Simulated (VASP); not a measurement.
# Ru (slab): what the fields show

```
Ru
1.0
     5.39519    0.00000    0.00000
    -2.69759    4.67237    0.00000
     0.00000    0.00000   21.26582
Ru
12
Direct
  0.16667 0.33333 0.39970
  0.16667 0.83333 0.39970
  0.66667 0.33333 0.39970
  0.66667 0.83333 0.39970
  0.33333 0.16667 0.49708
  0.33333 0.66667 0.49708
  0.83333 0.16667 0.49708
  0.83333 0.66667 0.49708
  0.16667 0.33333 0.59446
  0.16667 0.83333 0.59446
  0.66667 0.33333 0.59446
  0.66667 0.83333 0.59446
```

Theory: Kohn-Sham DFT of a periodic cell, PBE with D3(BJ), VASP PAW PBE potentials, recommended (VASP).

Core electrons are frozen (PAW), and the valence fields are smoothed inside the atomic spheres.

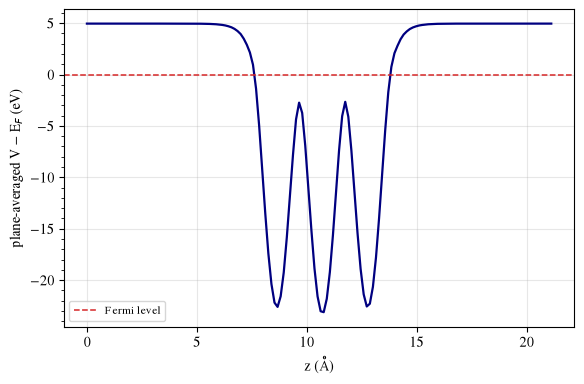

Figure 1. Plane average of the electrostatic potential (local pseudopotential plus Hartree) felt by an electron across the slab.

How far above the Fermi level of the calculation is the vacuum level?

4.9 eV.

What are the slab's thickness and the vacuum gap?

The outermost nuclei are 4.1 Å apart, in 3 atomic planes; the rest of the cell's height, 17.1 Å, is vacuum.

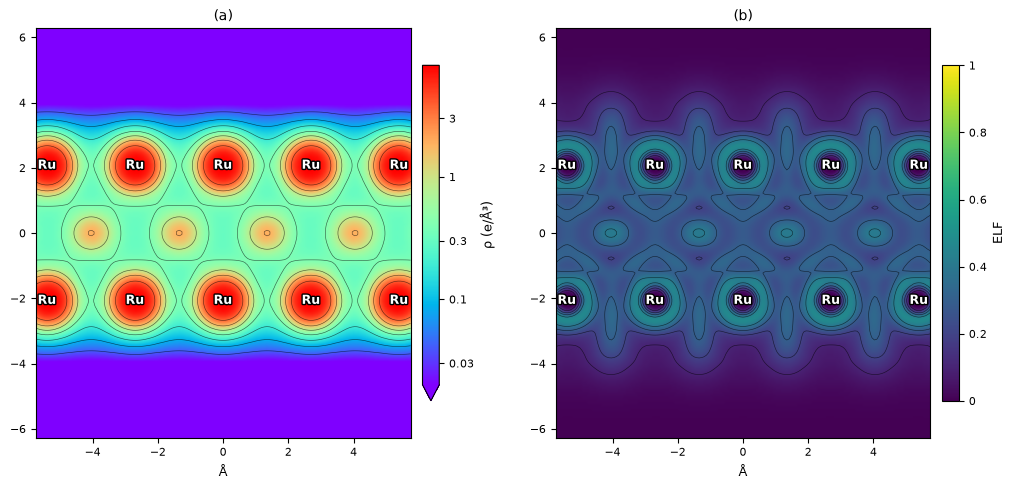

Figure 2. (a) valence electron density; (b) ELF on the (100) plane of the calculation cell, a cut from vacuum to vacuum.

What does the map show?

The section cuts through Ru sites.
Atoms just off the plane (Ru, 0.8 Å away) can leave unmarked features too.
Ru–Ru (2.70 Å): the density is about 0.39 e/Å³ at the midpoint; the ELF is about 0.30 at the midpoint.
The density dies away to nearly zero in the vacuum.
The features right at Ru lie inside the PAW spheres, where the map follows smoothed inner orbitals and isn't to be read closely.

The PBE+D3(BJ) single point behind this (12 atoms in its input) needed 34 min (wall time) on one MPI rank of Intel Xeon Platinum 8375C (Ice Lake). Command: `mpirun -np 1 vasp_std > vasp.out`. The host was shared with other jobs.
